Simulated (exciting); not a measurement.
## Bi: 7 runs along one coordinate

System: Bi (Im-3m, 1 atom in the cell).
Method: Kohn-Sham DFT of a periodic cell, PBE, all-electron LAPW+lo, shipped species files, no spin polarisation (exciting sodium).

The 7 runs differ only in the geometry, by an even scaling of the cell at fixed fractional positions. The structure derives from a Materials Project entry.

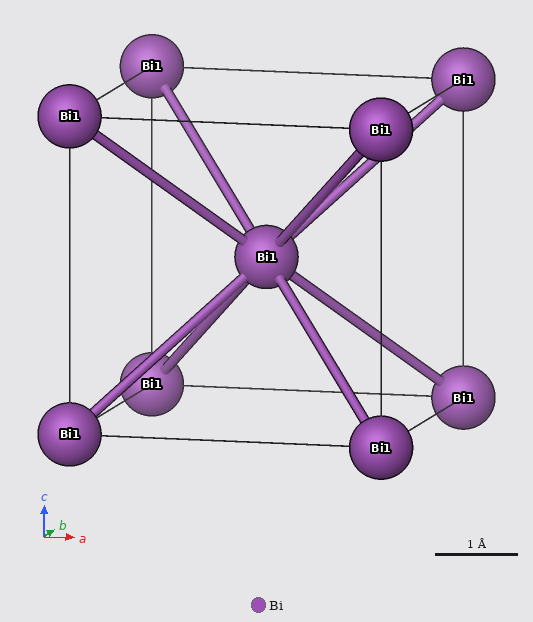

Figure 1. The structure of run 4 (ball-and-stick view of the cell 2 times as large as that of the calculation, set on its symmetry axes, seen slightly off an axis; atoms are numbered from 1 in the order of the input).

### Input of run 4
```
<input>
  <title>Bi</title>
  <structure speciespath="./" tshift="false">
    <crystal scale="1">
      <basevect>-3.744361040074 3.744361040074 3.744361040074</basevect>
      <basevect>3.744361040074 -3.744361040074 3.744361040074</basevect>
      <basevect>3.744361040074 3.744361040074 -3.744361040074</basevect>
    </crystal>
    <species speciesfile="Bi.xml" rmt="2.3">
      <atom coord="0.000000000000 0.000000000000 0.000000000000"/>
    </species>
  </structure>
  <groundstate do="fromscratch" ngridk="9 9 9" rgkmax="9" gmaxvr="14" lmaxapw="10" lmaxmat="10" lmaxvr="8" xctype="GGA_PBE" stype="Fermi Dirac" swidth="0.00183747" nempty="8" ValenceRelativity="iora*" epsengy="1e-05" epspot="1e-05" maxscl="60" tforce="true" outputlevel="normal"/>
</input>
```

Command:
```bash
OMP_NUM_THREADS=1 exciting_smp
```

Run 3 has the same physical settings and fractional positions; its lattice vectors (Å) are:
```
  -1.968132    1.968132    1.968132
   1.968132   -1.968132    1.968132
   1.968132    1.968132   -1.968132
```

### Results, with one run withheld

| run | volume per atom (Å³) | free energy per atom, from the lowest run given (meV) |
| --- | --- | --- |
| 1 | 29.250 | 33.66 |
| 2 | 29.872 | 17.55 |
| 3 | 30.495 | ? |
| 4 | 31.117 | 1.67 |
| 5 | 31.739 | 0.00 |
| 6 | 32.362 | 2.72 |
| 7 | 32.984 | 9.35 |

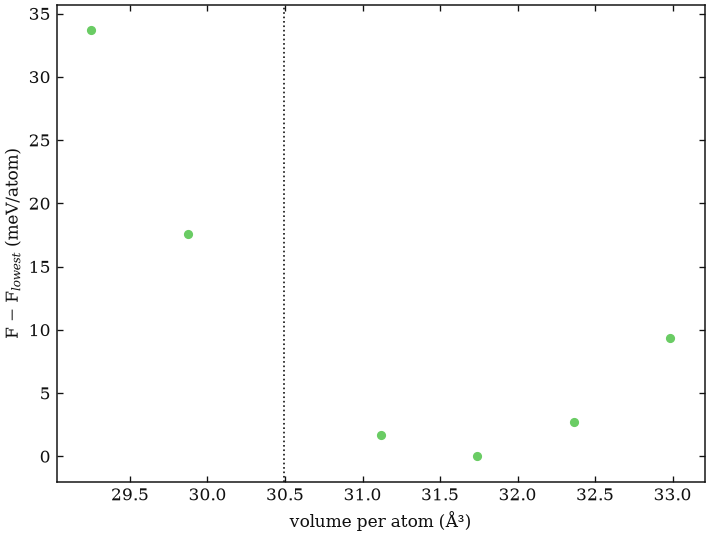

Figure 2. Free energy per atom of the runs given; the dotted line marks run 3.

Estimate the energy of run 3 from the others.

A cubic polynomial in V^(−2/3) (the Birch–Murnaghan form), fitted to the 6 runs given, misses them by at most 0.26 meV per atom. With x = V^(−2/3) − 0.10096 Å⁻², it reads F = 1.1206 + 2276.1 x + 1.1862e+06 x² − 2.6808e+06 x³ (meV per atom). At run 3 it gives 7.14 meV per atom, and the run itself gives 6.97. The fit has its minimum at 31.621 Å³ per atom, where V d²F/dV² gives 53.8 GPa: the bulk modulus at this level, since symmetry fixes the shape and the positions.

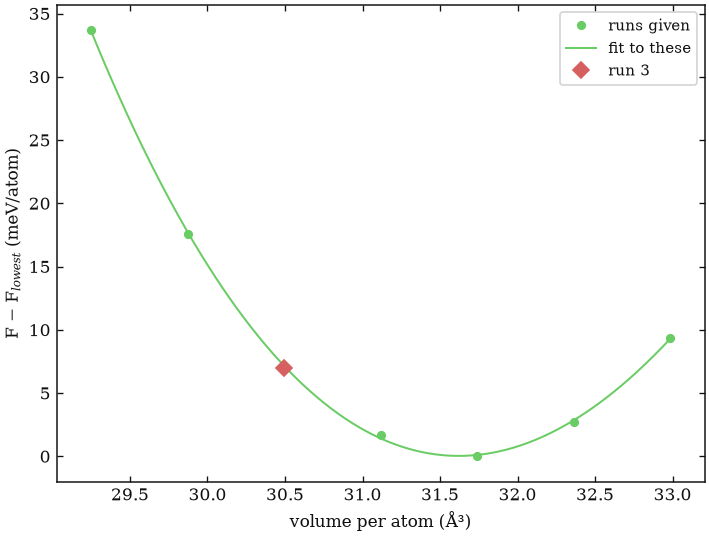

Figure 3. The fit and the withheld run.

### Some lines of the output (run 3)
```
[...]
 Fermi energy                               :         0.30142187
 DOS at Fermi energy (states/Ha/cell)       :        14.69988009
 Absolute change in total energy   (target) :  0.145536E-03  ( 0.100000E-04)
 Total energy                               :    -21581.55388919
 Fermi energy                               :         0.30142188
 DOS at Fermi energy (states/Ha/cell)       :        14.69988242
 Absolute change in total energy   (target) :  0.280255E-04  ( 0.100000E-04)
 Total energy                               :    -21581.55388798
 DOS at Fermi energy (states/Ha/cell)       :        14.69988243
 Absolute change in total energy   (target) :  0.120217E-05  ( 0.100000E-04)
 Total energy                               :    -21581.55388740
 DOS at Fermi energy (states/Ha/cell)       :        14.69988241
 Absolute change in total energy   (target) :  0.579174E-06  ( 0.100000E-04)
 Total energy                               :    -21581.55388762
```

Notes: Spin–orbit coupling is left out, which matters for Bi.

Wall-clock times: PBE equation of state (6 runs), 22 to 26 s each; PBE single point, 24 s. They ran on one thread of Arm Neoverse V2. Each time covers all that its run computed. The hosts were shared with other jobs.
